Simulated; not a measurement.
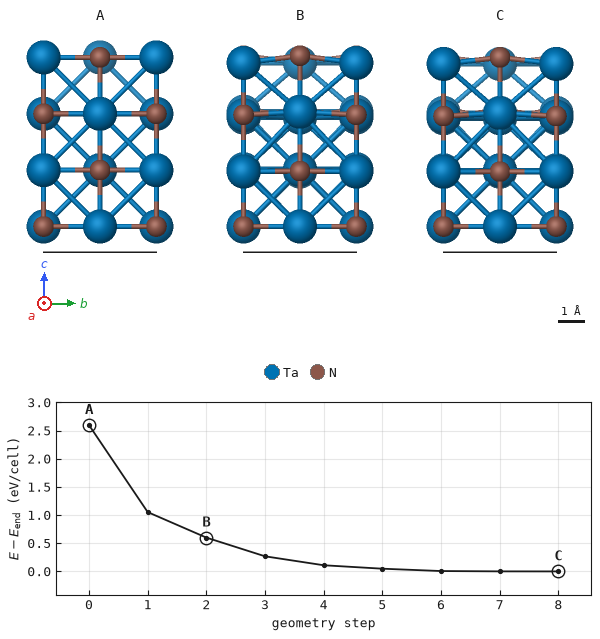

Frames of a constrained relaxation of a slab of composition TaN (cut from the Fm-3m phase), marked on the history of the run. A ball-and-stick model of the cell of the calculation, outlined in the plane, without the vacuum, seen along the a axis.

Case: stripe over 1 of 3 cells, two steps. 12 atoms are held fixed.

These are results of DFT PBEsol, scalar-relativistic, plane waves, PAW, not measurements.

The input:
```yaml
crystal:
  lattice:
    - [13.1270682281, 0.0, 0.0]
    - [0.0, 4.3756894094, 0.0]
    - [0.0, 0.0, 18.5635341141]
  atoms:
    - { symbol: Ta, position: [0.1666666667, 0.0, 0.0808035793] }
    - { symbol: "N", position: [0.0, 0.0, 0.0808035793] }
    - { symbol: Ta, position: [0.1666666667, 0.5, 0.1986607012] }
    - { symbol: "N", position: [0.0, 0.5, 0.1986607012] }
    - { symbol: Ta, position: [0.0, 0.0, 0.1986607012] }
    - { symbol: "N", position: [0.1666666667, 0.0, 0.1986607012] }
    - { symbol: Ta, position: [0.0, 0.5, 0.0808035793] }
    - { symbol: "N", position: [0.1666666667, 0.5, 0.0808035793] }
    - { symbol: Ta, position: [0.5, 0.0, 0.0808035793] }
    - { symbol: "N", position: [0.3333333333, 0.0, 0.0808035793] }
    - { symbol: Ta, position: [0.5, 0.5, 0.1986607012] }
    - { symbol: "N", position: [0.3333333333, 0.5, 0.1986607012] }
    - { symbol: Ta, position: [0.3333333333, 0.0, 0.1986607012] }
    - { symbol: "N", position: [0.5, 0.0, 0.1986607012] }
    - { symbol: Ta, position: [0.3333333333, 0.5, 0.0808035793] }
    - { symbol: "N", position: [0.5, 0.5, 0.0808035793] }
    - { symbol: Ta, position: [0.8333333333, 0.0, 0.0808035793] }
    - { symbol: "N", position: [0.6666666667, 0.0, 0.0808035793] }
    - { symbol: Ta, position: [0.8333333333, 0.5, 0.1986607012] }
    - { symbol: "N", position: [0.6666666667, 0.5, 0.1986607012] }
    - { symbol: Ta, position: [0.6666666667, 0.0, 0.1986607012] }
    - { symbol: "N", position: [0.8333333333, 0.0, 0.1986607012] }
    - { symbol: Ta, position: [0.6666666667, 0.5, 0.0808035793] }
    - { symbol: "N", position: [0.8333333333, 0.5, 0.0808035793] }
    - { symbol: Ta, position: [0.1666666667, 0.0, 0.3165178232] }
    - { symbol: "N", position: [0.0, 0.0, 0.3165178232] }
    - { symbol: Ta, position: [0.0, 0.5, 0.3165178232] }
    - { symbol: "N", position: [0.1666666667, 0.5, 0.3165178232] }
    - { symbol: Ta, position: [0.5, 0.0, 0.3165178232] }
    - { symbol: "N", position: [0.3333333333, 0.0, 0.3165178232] }
    - { symbol: Ta, position: [0.3333333333, 0.5, 0.3165178232] }
    - { symbol: "N", position: [0.5, 0.5, 0.3165178232] }
    - { symbol: Ta, position: [0.8333333333, 0.0, 0.3165178232] }
    - { symbol: "N", position: [0.6666666667, 0.0, 0.3165178232] }
    - { symbol: Ta, position: [0.6666666667, 0.5, 0.3165178232] }
    - { symbol: "N", position: [0.8333333333, 0.5, 0.3165178232] }
    - { symbol: Ta, position: [0.1666666667, 0.5, 0.4343749452] }
    - { symbol: "N", position: [0.0, 0.5, 0.4343749452] }
    - { symbol: Ta, position: [0.0, 0.0, 0.4343749452] }
    - { symbol: "N", position: [0.1666666667, 0.0, 0.4343749452] }
basis:
  ecutwfc: 420
kpoints:
  mp_grid: { grid: [3, 8, 1] }
hamiltonian:
  xc: pbesol
scf:
  occupations: { method: gaussian, width: 0.1 }
output:
  forces: true
  eigenvalues: true
  populations: true
  write_density: true
  write_potential: true
  elf: true
  volumetric_format: npy
relax:
  adjacent_minimum: "off"
  f_tol: 0.02
  max_steps: 45
  constraints: [{ sites: [0, 1, 6, 7, 8, 9, 14, 15, 16, 17, 22, 23] }]
efield:
  axis: 3
  dipole_correction: true
  ramp_width: 0.04
```

Launched with:
```bash
dft run input.yaml --threads 4 --pin off --max-ram 11264MiB --backend cpu --events-out ev --progress --plain --runs-dir out
```

> Describe the path.

After 8 geometry steps the energy has fallen by 2.598 eV per cell of the calculation. The largest force component left free by the constraints goes from 3 to 0.013 eV/Å. The largest moves, 0.28 Å, are those of Ta37 and Ta39. Ta37 goes at 26° to the normal (−c side). Largest moves by element: Ta 0.28 Å, N 0.20 Å. The cell stays as it was. Some distances before and after: Ta25–Ta27 3.094 → 3.395 Å, Ta11–Ta31 3.094 → 2.845 Å, Ta3–Ta5 3.094 → 2.870 Å, Ta3–Ta13 3.094 → 3.300 Å. Among the angles between lasting bonds that change: Ta3–N6–Ta3 180.0° → 162.2°, Ta13–N12–Ta13 180.0° → 163.6°, Ta39–N38–Ta39 180.0° → 165.4°. Cost: 15 min on 4 threads of Intel(R) Xeon(R) Platinum 8259CL CPU @ 2.50GHz (Skylake/Cascade Lake) (shared host), peak memory 4.9 GiB. From step 0 to 2: Ta atoms move most (0.24 Å), energy −1.997 eV per cell of the calculation. From step 2 to 8: N atoms move most (0.18 Å), energy −0.601 eV per cell of the calculation.
